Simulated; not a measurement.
## Geometry relaxation, with input and output: YbZr7O16 (part 1 of 5)

- system: YbZr7O16 (defect cell, 24 atoms in the cell)
- method: DFT PBE+U, scalar-relativistic, plane waves, PAW, Ueff = 6 eV on Yb f, spin-polarised

The structure derives from a Materials Project entry. It belongs to a series of runs on one base structure; here: Yb_Zr, charge +0, atoms relaxed at the host's cell. Figures and captions count atoms from 1; the log counts them from 0 in places.

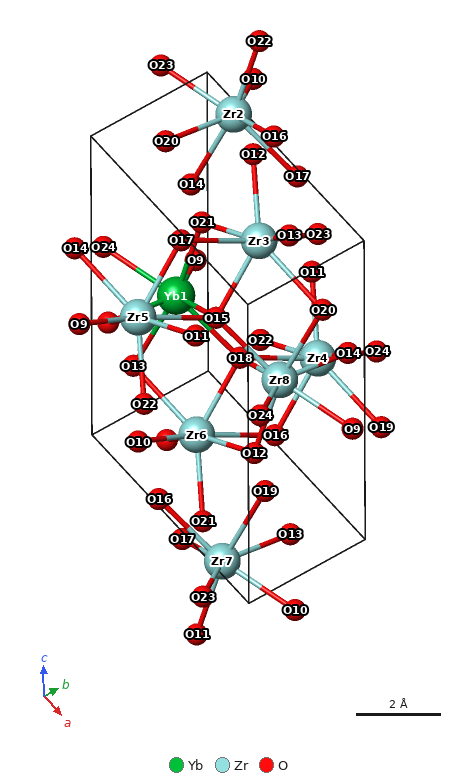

The structure as given in the input (ball-and-stick view of the cell of the calculation, seen slightly off an axis; bonded neighbours outside the cell are drawn too; atoms are numbered from 1 in the order of the input). An atom can appear more than once, as a periodic image.

**Key numbers**

| quantity | value |
| --- | --- |
| outcome | converged |
| electrons treated | 204 |
| free energy | −52199.1137 eV |
| Fermi energy | 10.086 eV |
| gap on the k-point mesh | none (metallic) |
| net moment of the cell | 1.50 μB |
| integrated absolute moment | 1.59 μB |
| final volume | 288.46 Å³ |
| largest force (length of the vector) at the end | 0.015 eV/Å |
| hardware | 8 threads of Arm Neoverse V1, 24 GiB of memory available, shared host |
| wall time | 1.9 min (CPU time 13 min) |
| peak memory | 1.6 GiB |

The electronic state found may not be the lowest one. The k-point mesh may be coarse for a cell of this size, so the results may not be converged. DFT+U on an f shell has many self-consistent states, and spin–orbit coupling is left out here.

**Input file**
```yaml
crystal:
  lattice:
    - [-4.2974406737, 0.0, -5.2917550988]
    - [5.1895663875, 5.242080104, -0.0119864078]
    - [5.1895663875, -5.242080104, -0.0119864078]
  atoms:
    - { symbol: Yb, position: [0.2100338395, 0.4452362292, 0.4890298006], spin: 1.0 }
    - { symbol: Zr, position: [0.2100338395, 0.9452362292, 0.9890298006] }
    - { symbol: Zr, position: [0.7100338395, 0.4890298006, 0.9452362292] }
    - { symbol: Zr, position: [0.7100338395, 0.9890298006, 0.4452362292] }
    - { symbol: Zr, position: [0.2899661605, 0.0109701994, 0.5547637708] }
    - { symbol: Zr, position: [0.2899661605, 0.5109701994, 0.0547637708] }
    - { symbol: Zr, position: [0.7899661605, 0.0547637708, 0.0109701994] }
    - { symbol: Zr, position: [0.7899661605, 0.5547637708, 0.5109701994] }
    - { symbol: O, position: [0.149998184, 0.6943158956, 0.5206663367] }
    - { symbol: O, position: [0.149998184, 0.1943158956, 0.0206663367] }
    - { symbol: O, position: [0.649998184, 0.0206663367, 0.6943158956] }
    - { symbol: O, position: [0.649998184, 0.5206663367, 0.1943158956] }
    - { symbol: O, position: [0.9755306759, 0.3906502841, 0.1338962691] }
    - { symbol: O, position: [0.9755306759, 0.8906502841, 0.6338962691] }
    - { symbol: O, position: [0.5244693241, 0.3661037309, 0.6093497159] }
    - { symbol: O, position: [0.5244693241, 0.8661037309, 0.1093497159] }
    - { symbol: O, position: [0.4755306759, 0.1338962691, 0.8906502841] }
    - { symbol: O, position: [0.4755306759, 0.6338962691, 0.3906502841] }
    - { symbol: O, position: [0.0244693241, 0.1093497159, 0.3661037309] }
    - { symbol: O, position: [0.0244693241, 0.6093497159, 0.8661037309] }
    - { symbol: O, position: [0.350001816, 0.4793336633, 0.8056841044] }
    - { symbol: O, position: [0.350001816, 0.9793336633, 0.3056841044] }
    - { symbol: O, position: [0.850001816, 0.8056841044, 0.9793336633] }
    - { symbol: O, position: [0.850001816, 0.3056841044, 0.4793336633] }
  host:
    lattice:
      - [5.1895663875, 0.0, -0.0119864078]
      - [0.0, 5.242080104, 0.0]
      - [-0.8921257138, 0.0, 5.3037415067]
    atoms:
      - { symbol: Zr, position: [0.7242321903, 0.9562064286, 0.7899661605] }
      - { symbol: Zr, position: [0.7242321903, 0.5437935714, 0.2899661605] }
      - { symbol: Zr, position: [0.2757678097, 0.4562064286, 0.7100338395] }
      - { symbol: Zr, position: [0.2757678097, 0.0437935714, 0.2100338395] }
      - { symbol: O, position: [0.0649840482, 0.1736495589, 0.850001816] }
      - { symbol: O, position: [0.0649840482, 0.3263504411, 0.350001816] }
      - { symbol: O, position: [0.5490158773, 0.256754015, 0.0244693241] }
      - { symbol: O, position: [0.4509841227, 0.756754015, 0.4755306759] }
      - { symbol: O, position: [0.5490158773, 0.243245985, 0.5244693241] }
      - { symbol: O, position: [0.4509841227, 0.743245985, 0.9755306759] }
      - { symbol: O, position: [0.9350159518, 0.6736495589, 0.649998184] }
      - { symbol: O, position: [0.9350159518, 0.8263504411, 0.149998184] }
basis:
  ecutwfc: 420
  xc_grid: 2
kpoints:
  mp_grid: { grid: [2, 2, 2], shift: [0.5, 0.5, 0.5] }
hamiltonian:
  xc: pbe
  hubbard: { sites: [{ species: Yb, l: f, u_eff: 6.0 }] }
scf:
  occupations: { method: gaussian, width: 0.02 }
  lower_state_search: "off"
output:
  forces: true
  stress: false
  eigenvalues: true
  populations: true
  hubbard: { sites: [{ species: Yb, l: f }] }
  charged_corrections:
    defect_position: [0.21003384, 0.44523623, 0.4890298]
    epsilon: [[24.6542, 0.0, 1.482], [0.0, 22.8671, 0.0], [1.482, 0.0, 18.4936]]
  write_density: true
  write_potential: true
  elf: true
  volumetric_format: npy
magnetization:
  spin_polarized: true
relax:
  adjacent_minimum: "off"
  f_tol: 0.03
  max_steps: 40
checkpoint:
  read: start.run
  write: ck
  compress: false
  write_wavefunctions: false
  write_every: 100000
```

Run as:
```bash
dft run input.yaml --threads 8 --pin off --max-ram 16384MiB --backend cpu --events-out ev --progress --plain --runs-dir out
```

**What the program printed**
```
Yb: projections on atomic orbitals take those of the free atom [Kr 4d10] 4f14 5s2 5p6 5d0 6s2, of charge +0.00 (hamiltonian.pseudopotentials.projection_atoms); the dataset's partial waves leave at most 1.5e-4 of an orbital's norm unspanned inside its sphere
Zr: projections on atomic orbitals take those of the free atom [Ar 3d10] 4s2 4p6 4d2 5s2, of charge +0.00 (hamiltonian.pseudopotentials.projection_atoms); the dataset's partial waves leave at most 4.4e-6 of an orbital's norm unspanned inside its sphere
O: projections on atomic orbitals take those of the free atom [He] 2s2 2p4, of charge +0.00 (hamiltonian.pseudopotentials.projection_atoms); the dataset's partial waves leave at most 1.9e-8 of an orbital's norm unspanned inside its sphere
Engine: dft, aarch64-unknown-linux-gnu
Pseudopotentials: kind: paw
Pseudopotential: Yb, paw, valence charge 24, recommended cutoff 420 eV (normal), Yb.paw
Pseudopotential: Zr, paw, valence charge 12, recommended cutoff 420 eV (normal), Zr.paw
Pseudopotential: O, paw, valence charge 6, recommended cutoff 420 eV (normal), O.paw
Functional definition: PBE
  parameter kappa = 0.804
  parameter beta = 0.06672455060314922
  exchange = pbe_x(kappa = kappa, mu = beta*pi^2/3)
  correlation = pbe_c(beta = beta)
Crystal: 24 atoms, lattice volume = 288.455 Å³
Basis set: ecut = 420 eV, 5661 PW (Γ), exchange–correlation on 96×100×100 points (8 copies of the dense FFT grid, shifted against one another)
Bands: 127, of which v1, the nominal top of the filled ones, is band 102 counted from 1 (101 counted from 0)
Symmetry: 1 space group operations
Space group: P1 (ITA 1), of the structure as read, at distance tolerance 6.6e-5 Å
Magnetic group: BNS 1.1 (UNI 1), of the structure as read, at distance tolerance 6.6e-5 Å
k-points: 4 of 8 (time reversal used)
Non-local potential: Yb, projectors of the file, l = 0: 3, l = 1: 2, l = 2: 2, l = 3: 3
Non-local potential: Zr, projectors of the file, l = 0: 3, l = 1: 2, l = 2: 2, l = 3: 2
Non-local potential: O, projectors of the file, l = 0: 2, l = 1: 2, l = 2: 1
PAW form: soft (Blöchl's): semilocal exchange-correlation on the pseudo side does not see the compensation charge
PAW one-centre angular grid: Yb, 590 points (default); XC on 64 Gauss nodes
PAW one-centre angular grid: Zr, 590 points (default); XC on 64 Gauss nodes
PAW one-centre angular grid: O, 110 points (default); XC on 64 Gauss nodes
Initial density: read from a saved state, or passed on in memory by an earlier SCF of this step, an earlier step, the calling program or the single point that the run made first
Stability of the state it starts from, as read at its close in the collinear treatment: could not be told (lowest Ritz value 0.016 of the free energy's curvature over one without interaction, by its minimisation under no symmetry); its run was given moments
Starting moments: Σ|m| = 1 μB on 1 of 24 sites; this step starts from the density that it was given
Initial wavefunctions: pseudopotential atomic-orbital guess
Functional: x = pbe(κ = 0.804, μ = 0.2195149727645171), c = pbe(β = 0.06672455060314922)
iter 1 solved again at ethr=1.08e-4 eV; its pass at ethr=3.10e-3 eV (dr2=2.20e-1 eV) is discarded
```
